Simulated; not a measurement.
## Run report: LaWN3, geometry relaxation (part 1 of 2)

System: LaWN3 (10 atoms in the cell).
Method: DFT PBE+U, scalar-relativistic, plane waves, PAW, Ueff = 4 eV on N p, no spin polarisation.

The structure derives from a Materials Project entry.

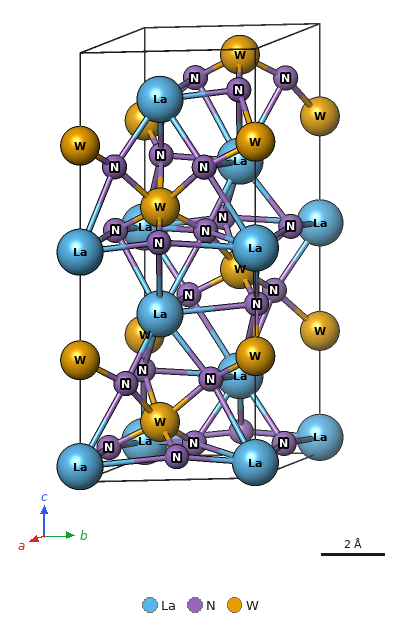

Figure 1. The starting structure (ball-and-stick view of the cell 3 times as large as that of the calculation, set on its symmetry axes, seen slightly off an axis). An atom can appear more than once, as a periodic image.

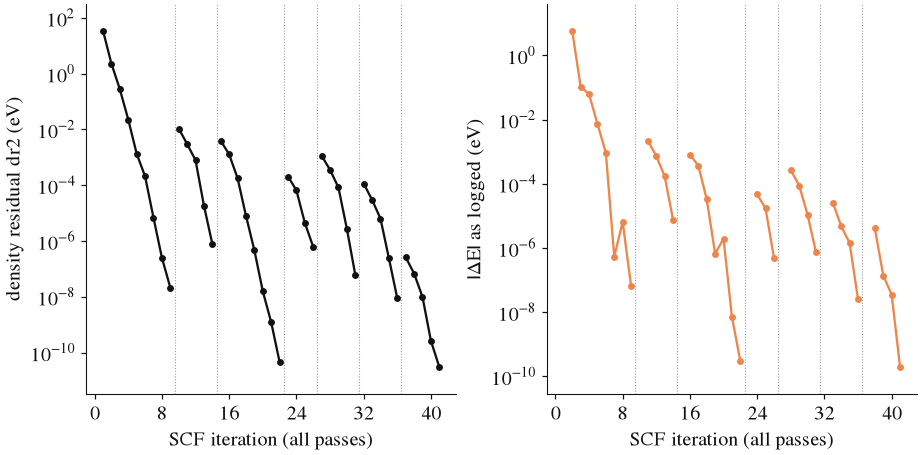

Figure 2. Convergence of the self-consistent field: density residual dr2 and size of the energy change against the SCF iteration. The dotted lines part the SCF passes of the relaxation: geometry steps, rejected trials and re-solves on a re-selected basis. The 7 passes take 4 to 9 iterations each, 41 in all.

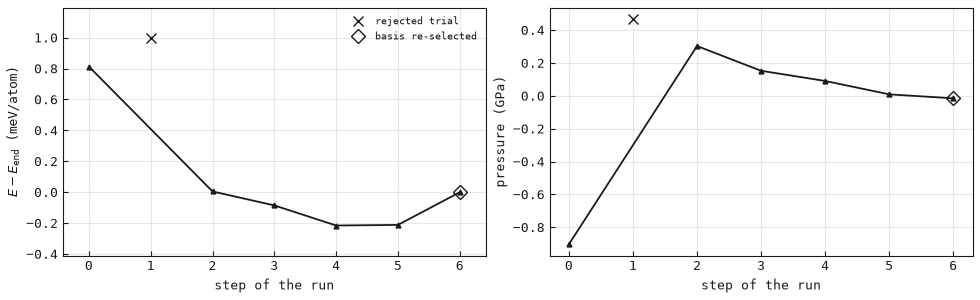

Figure 3. Progress of the relaxation, step by step (the first geometry is step 0 here and step 1 in the log).

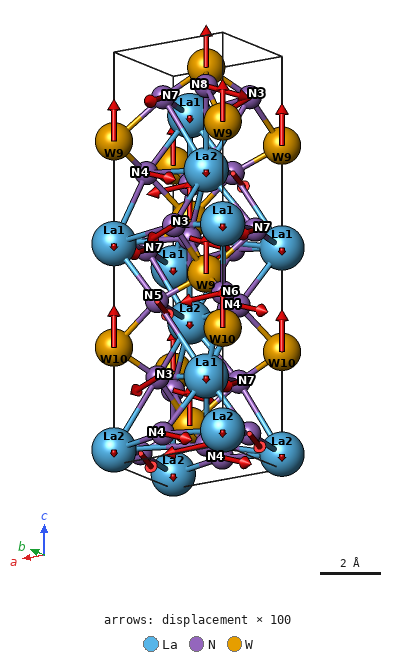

Figure 4. The starting structure with the displacements (without the part carried along by the change of the cell) as red arrows, magnified 100 times (ball-and-stick view of the cell 3 times as large as that of the calculation, set on its symmetry axes, seen at an oblique angle). Over 5 geometry steps the energy falls by 1.0 meV per atom. Largest force component: 0.22 eV/Å at the start, 0.0016 eV/Å at the end. The pressure goes from −0.90 to −0.02 GPa. The line search rejected the trial step at point 1 (counted from 0) and went back. The largest moves relative to the cell, 0.016 Å, are those of N3, N4, N5, N6, N7 and N8. Largest moves by element: N 0.016 Å, W 0.015 Å, La 0.003 Å. The volume changes by −0.6 %, with a = b 5.706 → 5.696 Å (−0.2 %), c 13.971 → 13.935 Å (−0.3 %). Distances before and after: La1–N3 3.154 → 3.134 Å, N3–W9 2.207 → 2.188 Å, La1–N4 3.080 → 3.071 Å. The space group stays R3c (No. 161). A last SCF at the same geometry on a re-selected plane-wave basis shifts the energy by +0.2 meV per atom. (Atoms are counted from 1 in the order of the input.)

The input that produced these results follows, with the program's output.

The input:
```yaml
crystal:
  lattice:
    - [2.85281904, 1.64707584, 4.65709357]
    - [-2.85281904, 1.64707584, 4.65709357]
    - [0.0, -3.29415168, 4.65709357]
  atoms:
    - { symbol: La, position: [0.53577556, 0.53577556, 0.53577556] }
    - { symbol: La, position: [0.03577556, 0.03577556, 0.03577556] }
    - { symbol: "N", position: [0.00251906, 0.10456864, 0.55496148] }
    - { symbol: "N", position: [0.60456864, 0.50251906, 0.05496148] }
    - { symbol: "N", position: [0.05496148, 0.60456864, 0.50251906] }
    - { symbol: "N", position: [0.50251906, 0.05496148, 0.60456864] }
    - { symbol: "N", position: [0.55496148, 0.00251906, 0.10456864] }
    - { symbol: "N", position: [0.10456864, 0.55496148, 0.00251906] }
    - { symbol: W, position: [0.78388625, 0.78388625, 0.78388625] }
    - { symbol: W, position: [0.28388625, 0.28388625, 0.28388625] }
basis:
  ecutwfc: 420
kpoints:
  mp_grid: { grid: [6, 6, 6] }
hamiltonian:
  xc: pbe
  hubbard: { sites: [{ species: "N", l: p, u_eff: 4.0 }] }
scf:
  occupations: { method: gaussian, width: 0.02 }
output:
  forces: true
  stress: true
  eigenvalues: true
relax:
  adjacent_minimum: "off"
  f_tol: 0.005
  max_steps: 80
  cell: { stress_tol: 0.05 }
```

Run as:
```bash
dft run input.yaml --threads 8 --pin off --max-ram 14336MiB --backend cpu --events-out ev --progress --plain --runs-dir out
```

Log:
```
La: projections on atomic orbitals take those of the free atom [Kr 4d10] 4f0 5s2 5p6 5d1 6s2, of charge +0.00 (hamiltonian.pseudopotentials.projection_atoms); the dataset's partial waves leave at most 1.9e-5 of an orbital's norm unspanned inside its sphere
N: projections on atomic orbitals take those of the free atom [He] 2s2 2p3, of charge +0.00 (hamiltonian.pseudopotentials.projection_atoms); the dataset's partial waves leave at most 9.3e-9 of an orbital's norm unspanned inside its sphere
W: projections on atomic orbitals take those of the free atom [Kr 4d10 4f14] 5s2 5p6 5d4 6s2, of charge +0.00 (hamiltonian.pseudopotentials.projection_atoms); the dataset's partial waves leave at most 6.5e-5 of an orbital's norm unspanned inside its sphere
Engine: dft, x86_64-unknown-linux-gnu
Pseudopotentials: kind: paw
Pseudopotential: La, paw, valence charge 11, recommended cutoff 420 eV (normal), La.paw
Pseudopotential: N, paw, valence charge 5, recommended cutoff 420 eV (normal), N.paw
Pseudopotential: W, paw, valence charge 14, recommended cutoff 420 eV (normal), W.paw
Functional definition: PBE
  parameter kappa = 0.804
  parameter beta = 0.06672455060314922
  exchange = pbe_x(kappa = kappa, mu = beta*pi^2/3)
  correlation = pbe_c(beta = beta)
Crystal: 10 atoms, lattice volume = 131.297 Å³
Basis set: ecut = 420 eV, 2637 PW (Γ), exchange–correlation on 80×80×80 points (8 copies of the dense FFT grid, shifted against one another)
Bands: 50, of which v1, the nominal top of the filled ones, is band 40 counted from 1 (39 counted from 0)
Symmetry: 6 space group operations
Space group: R3c (ITA 161), of the structure as read, at distance tolerance 5.1e-5 Å
k-points: 32 of 216 (time reversal used)
Non-local potential: La, projectors of the file, l = 0: 3, l = 1: 2, l = 2: 2, l = 3: 3
Non-local potential: N, projectors of the file, l = 0: 2, l = 1: 2, l = 2: 1
Non-local potential: W, projectors of the file, l = 0: 3, l = 1: 2, l = 2: 2, l = 3: 1
PAW form: soft (Blöchl's): semilocal exchange-correlation on the pseudo side does not see the compensation charge
PAW one-centre angular grid: La, 590 points (default); XC on 64 Gauss nodes
PAW one-centre angular grid: N, 110 points (default); XC on 64 Gauss nodes
PAW one-centre angular grid: W, 590 points (default); XC on 64 Gauss nodes
Initial density: superposition of atomic densities (chi_scale 0.1, normalization cell, long waves of neutral atoms under a Hubbard term (reshape's long-wave potential 0.00 eV rms, cloud 2.78 Å wide))
Initial wavefunctions: pseudopotential atomic-orbital guess
Functional: x = pbe(κ = 0.804, μ = 0.2195149727645171), c = pbe(β = 0.06672455060314922)
SCF iter   1: F=—  HF=-35574.470278 eV  |F-HF|=—  |Δ(HF+E_count)|=         —  Δρ=1.31e-1  dr2=3.40e1  ethr=3.10e-3  ⟨swp⟩=4.0  Hψ=5517  notcnv=0
preconditioner: auto → Resta (q_TF=auto, 2.512 Å⁻¹)  ε∞=7.5  [insulator: Δε(μ)=2.508 eV  Ē_g=9.839 eV  σ=0.020 eV  W_gap=1.00  n_scr=26 (ndim 8)  ℏωp=25.1 eV  f_vac=0.000  D(μ)=0.00/eV (n_scr^D=0)  ε∞_Penn≈7.5]
SCF iter   2: F=—  HF=-35568.670483 eV  |F-HF|=—  |Δ(HF+E_count)|=    5.80e0  Δρ=4.24e-2  dr2=2.26e0  ethr=3.10e-3  ⟨swp⟩=5.7  Hψ=4325  notcnv=0  defer=135
SCF iter   3: F=—  HF=-35568.563946 eV  |F-HF|=—  |Δ(HF+E_count)|=   1.07e-1  Δρ=1.74e-2  dr2=2.74e-1  ethr=2.83e-3  ⟨swp⟩=6.7  Hψ=3503  notcnv=0  defer=149
SCF iter   4: F=—  HF=-35568.626008 eV  |F-HF|=—  |Δ(HF+E_count)|=   6.21e-2  Δρ=5.16e-3  dr2=2.25e-2  ethr=3.43e-4  ⟨swp⟩=5.6  Hψ=2947  notcnv=0  defer=164
SCF iter   5: F=—  HF=-35568.633403 eV  |F-HF|=—  |Δ(HF+E_count)|=   7.40e-3  Δρ=1.09e-3  dr2=1.34e-3  ethr=2.82e-5  ⟨swp⟩=4.8  Hψ=2923  notcnv=0  defer=159
SCF iter   6: F=—  HF=-35568.634328 eV  |F-HF|=—  |Δ(HF+E_count)|=   9.25e-4  Δρ=3.12e-4  dr2=2.08e-4  ethr=1.67e-6  ⟨swp⟩=2.0  Hψ=2548  notcnv=0  defer=159
SCF iter   7: F=—  HF=-35568.634328 eV  |F-HF|=—  |Δ(HF+E_count)|=   5.37e-7  Δρ=7.36e-5  dr2=6.77e-6  ethr=2.60e-7  ⟨swp⟩=2.0  Hψ=2161  notcnv=0  defer=159
SCF iter   8: F=—  HF=-35568.634334 eV  |F-HF|=—  |Δ(HF+E_count)|=   6.60e-6  Δρ=1.22e-5  dr2=2.52e-7  ethr=8.47e-9  ⟨swp⟩=2.0  Hψ=2583  notcnv=0  defer=159
SCF iter   9: F=-35568.634335 eV  HF=-35568.634335 eV  |F-HF|=1.17e-8  |Δ(HF+E_count)|=   6.47e-8  Δρ=3.65e-6  dr2=2.12e-8  ethr=1.25e-10  ⟨swp⟩=22.2  Hψ=11696  notcnv=0
SCF 1 converged in 9 iterations: F = -35568.634335 eV  dr2 = 2.12e-8
  greatest PAW one-centre occupation: 1.000 electrons in one spin orbital (limit 2), on the W atom at site 9 (counted from 0), in its partial waves of l = 0
relax step   1: F+E_penalty+E_count = -35568.63433452 eV  Δ(F+E_penalty+E_count) = +0.000e0 eV  max|allowed force component| = 2.172e-1 eV/Å  Δτ_max = 0.0000 Å  P = -0.904 GPa  Ω = 131.297 Å³  (9 SCF iters, dr2 threshold 1.00e-7 eV, accepted)
Crystal: 10 atoms, lattice volume = 130.758 Å³
Initial density: handed on by an earlier stage of this run
Initial wavefunctions: those handed on with the density
iter 1 solved again at ethr=1.37e-5 eV; its pass at ethr=3.10e-3 eV (dr2=1.10e-2 eV) is discarded
SCF iter   1: F=—  HF=-35568.635560 eV  |F-HF|=—  |Δ(HF+E_count)|=         —  Δρ=3.01e-3  dr2=1.07e-2  ethr=1.37e-5  ⟨swp⟩=5.1  Hψ=8077  notcnv=0  defer=1
preconditioner: auto → Resta (q_TF=auto, 2.514 Å⁻¹)  ε∞=6.8  [insulator: Δε(μ)=1.350 eV  Ē_g=10.403 eV  σ=0.020 eV  W_gap=1.00  n_scr=26 (ndim 8)  ℏωp=25.2 eV  f_vac=0.000  D(μ)=0.00/eV (n_scr^D=0)  ε∞_Penn≈6.8]
SCF iter   2: F=—  HF=-35568.633357 eV  |F-HF|=—  |Δ(HF+E_count)|=   2.20e-3  Δρ=1.59e-3  dr2=3.01e-3  ethr=1.34e-5  ⟨swp⟩=2.6  Hψ=2513  notcnv=0  defer=1
SCF iter   3: F=—  HF=-35568.632626 eV  |F-HF|=—  |Δ(HF+E_count)|=   7.31e-4  Δρ=7.12e-4  dr2=7.88e-4  ethr=3.76e-6  ⟨swp⟩=2.8  Hψ=2881  notcnv=0  defer=1
SCF iter   4: F=—  HF=-35568.632455 eV  |F-HF|=—  |Δ(HF+E_count)|=   1.71e-4  Δρ=1.50e-4  dr2=1.86e-5  ethr=9.85e-7  ⟨swp⟩=2.1  Hψ=2390  notcnv=0
SCF iter   5: F=-35568.632462 eV  HF=-35568.632462 eV  |F-HF|=1.52e-7  |Δ(HF+E_count)|=   7.48e-6  Δρ=2.77e-5  dr2=7.76e-7  ethr=1.25e-9  ⟨swp⟩=11.8  Hψ=10881  notcnv=0
SCF 2 converged in 5 iterations: F = -35568.632462 eV  dr2 = 7.76e-7
  greatest PAW one-centre occupation: 1.000 electrons in one spin orbital (limit 2), on the W atom at site 8 (counted from 0), in its partial waves of l = 0
relax step   2: F+E_penalty+E_count = -35568.63246229 eV  Δ(F+E_penalty+E_count) = +1.872e-3 eV  max|allowed force component| = 1.930e-1 eV/Å  Δτ_max = 0.0306 Å  P = +0.469 GPa  Ω = 130.758 Å³  energy of the carried Pulay correction = +1.407e-3 eV  (5 SCF iters, dr2 threshold 1.00e-6 eV, rejected (line search))
Crystal: 10 atoms, lattice volume = 130.565 Å³
iter 1 solved again at ethr=4.96e-6 eV; its pass at ethr=3.10e-3 eV (dr2=3.97e-3 eV) is discarded
SCF iter   1: F=—  HF=-35568.643629 eV  |F-HF|=—  |Δ(HF+E_count)|=         —  Δρ=1.92e-3  dr2=3.94e-3  ethr=4.96e-6  ⟨swp⟩=4.3  Hψ=7995  notcnv=0  defer=4
preconditioner: auto → Resta (q_TF=auto, 2.514 Å⁻¹)  ε∞=6.9  [insulator: Δε(μ)=1.361 eV  Ē_g=10.397 eV  σ=0.020 eV  W_gap=1.00  n_scr=26 (ndim 8)  ℏωp=25.2 eV  f_vac=0.000  D(μ)=0.00/eV (n_scr^D=0)  ε∞_Penn≈6.9]
SCF iter   2: F=—  HF=-35568.642816 eV  |F-HF|=—  |Δ(HF+E_count)|=   8.12e-4  Δρ=1.07e-3  dr2=1.27e-3  ethr=4.92e-6  ⟨swp⟩=1.6  Hψ=1628  notcnv=0  defer=1
SCF iter   3: F=—  HF=-35568.642447 eV  |F-HF|=—  |Δ(HF+E_count)|=   3.70e-4  Δρ=3.51e-4  dr2=1.80e-4  ethr=1.59e-6  ⟨swp⟩=2.2  Hψ=2570  notcnv=0  defer=1
SCF iter   4: F=—  HF=-35568.642414 eV  |F-HF|=—  |Δ(HF+E_count)|=   3.29e-5  Δρ=9.17e-5  dr2=8.02e-6  ethr=2.25e-7  ⟨swp⟩=2.0  Hψ=2349  notcnv=0
SCF iter   5: F=—  HF=-35568.642414 eV  |F-HF|=—  |Δ(HF+E_count)|=   6.69e-7  Δρ=2.29e-5  dr2=4.65e-7  ethr=1.00e-8  ⟨swp⟩=2.4  Hψ=2636  notcnv=0
SCF iter   6: F=—  HF=-35568.642416 eV  |F-HF|=—  |Δ(HF+E_count)|=   1.95e-6  Δρ=3.22e-6  dr2=1.59e-8  ethr=5.81e-10  ⟨swp⟩=2.0  Hψ=2563  notcnv=0
SCF iter   7: F=—  HF=-35568.642416 eV  |F-HF|=—  |Δ(HF+E_count)|=   7.08e-9  Δρ=9.43e-7  dr2=1.22e-9  ethr=1.99e-11  ⟨swp⟩=2.0  Hψ=2609  notcnv=0
SCF iter   8: F=-35568.642416 eV  HF=-35568.642416 eV  |F-HF|=0.00e0  |Δ(HF+E_count)|=  2.98e-10  Δρ=1.93e-7  dr2=4.58e-11  ethr=1.00e-12  ⟨swp⟩=10.3  Hψ=9588  notcnv=0
SCF 3 converged in 8 iterations: F = -35568.642416 eV  dr2 = 4.58e-11
relax step   3: F+E_penalty+E_count = -35568.64241626 eV  Δ(F+E_penalty+E_count) = -8.082e-3 eV  max|allowed force component| = 1.062e-1 eV/Å  Δτ_max = 0.0093 Å  P = +0.303 GPa  Ω = 130.565 Å³  energy of the carried Pulay correction = +1.912e-3 eV  (8 SCF iters, accepted)
Crystal: 10 atoms, lattice volume = 130.590 Å³
iter 1 solved again at ethr=2.43e-7 eV; its pass at ethr=3.10e-3 eV (dr2=1.95e-4 eV) is discarded
SCF iter   1: F=—  HF=-35568.643384 eV  |F-HF|=—  |Δ(HF+E_count)|=         —  Δρ=4.32e-4  dr2=2.05e-4  ethr=2.43e-7  ⟨swp⟩=2.1  Hψ=7035  notcnv=0
preconditioner: auto → Resta (q_TF=auto, 2.514 Å⁻¹)  ε∞=6.9  [insulator: Δε(μ)=1.333 eV  Ē_g=10.390 eV  σ=0.020 eV  W_gap=1.00  n_scr=26 (ndim 8)  ℏωp=25.2 eV  f_vac=0.000  D(μ)=0.00/eV (n_scr^D=0)  ε∞_Penn≈6.9]
SCF iter   2: F=—  HF=-35568.643337 eV  |F-HF|=—  |Δ(HF+E_count)|=   4.71e-5  Δρ=2.41e-4  dr2=6.59e-5  ethr=2.43e-7  ⟨swp⟩=1.0  Hψ=1600  notcnv=0
SCF iter   3: F=—  HF=-35568.643320 eV  |F-HF|=—  |Δ(HF+E_count)|=   1.72e-5  Δρ=5.97e-5  dr2=4.48e-6  ethr=8.24e-8  ⟨swp⟩=2.0  Hψ=2354  notcnv=0
SCF iter   4: F=-35568.643319 eV  HF=-35568.643320 eV  |F-HF|=1.81e-7  |Δ(HF+E_count)|=   4.92e-7  Δρ=2.44e-5  dr2=6.19e-7  ethr=8.81e-10  ⟨swp⟩=11.8  Hψ=9173  notcnv=0
SCF 4 converged in 4 iterations: F = -35568.643319 eV  dr2 = 6.19e-7
relax step   4: F+E_penalty+E_count = -35568.64331937 eV  Δ(F+E_penalty+E_count) = -9.031e-4 eV  max|allowed force component| = 4.540e-2 eV/Å  Δτ_max = 0.0030 Å  P = +0.153 GPa  Ω = 130.590 Å³  energy of the carried Pulay correction = +1.848e-3 eV  (4 SCF iters, dr2 threshold 7.05e-7 eV, accepted)
Crystal: 10 atoms, lattice volume = 130.459 Å³
iter 1 solved again at ethr=1.37e-6 eV; its pass at ethr=3.10e-3 eV (dr2=1.09e-3 eV) is discarded
SCF iter   1: F=—  HF=-35568.644986 eV  |F-HF|=—  |Δ(HF+E_count)|=         —  Δρ=9.09e-4  dr2=1.14e-3  ethr=1.37e-6  ⟨swp⟩=3.5  Hψ=7155  notcnv=0
preconditioner: auto → Resta (q_TF=auto, 2.515 Å⁻¹)  ε∞=6.9  [insulator: Δε(μ)=1.286 eV  Ē_g=10.388 eV  σ=0.020 eV  W_gap=1.00  n_scr=26 (ndim 8)  ℏωp=25.2 eV  f_vac=0.000  D(μ)=0.00/eV (n_scr^D=0)  ε∞_Penn≈6.9]
SCF iter   2: F=—  HF=-35568.644717 eV  |F-HF|=—  |Δ(HF+E_count)|=   2.68e-4  Δρ=5.05e-4  dr2=3.56e-4  ethr=1.37e-6  ⟨swp⟩=2.3  Hψ=2377  notcnv=0
SCF iter   3: F=—  HF=-35568.644629 eV  |F-HF|=—  |Δ(HF+E_count)|=   8.83e-5  Δρ=2.44e-4  dr2=8.28e-5  ethr=4.45e-7  ⟨swp⟩=2.0  Hψ=2354  notcnv=0
SCF iter   4: F=—  HF=-35568.644618 eV  |F-HF|=—  |Δ(HF+E_count)|=   1.08e-5  Δρ=6.02e-5  dr2=2.77e-6  ethr=1.04e-7  ⟨swp⟩=2.0  Hψ=2354  notcnv=0
SCF iter   5: F=-35568.644619 eV  HF=-35568.644619 eV  |F-HF|=5.14e-8  |Δ(HF+E_count)|=   7.41e-7  Δρ=8.42e-6  dr2=6.22e-8  ethr=1.61e-10  ⟨swp⟩=10.7  Hψ=10302  notcnv=0
SCF 5 converged in 5 iterations: F = -35568.644619 eV  dr2 = 6.22e-8
relax step   5: F+E_penalty+E_count = -35568.64461918 eV  Δ(F+E_penalty+E_count) = -1.300e-3 eV  max|allowed force component| = 1.430e-2 eV/Å  Δτ_max = 0.0070 Å  P = +0.091 GPa  Ω = 130.459 Å³  energy of the carried Pulay correction = +2.191e-3 eV  (5 SCF iters, dr2 threshold 1.29e-7 eV, accepted)
Crystal: 10 atoms, lattice volume = 130.497 Å³
iter 1 solved again at ethr=1.41e-7 eV; its pass at ethr=3.10e-3 eV (dr2=1.13e-4 eV) is discarded
```

The PBE+U cell relaxation behind this (10 atoms in its input) needed 28 s on 8 threads of Intel Xeon Platinum 8259CL (Skylake/Cascade Lake), with a peak memory of 0.96 GiB. The host was shared, and the program was a development build.
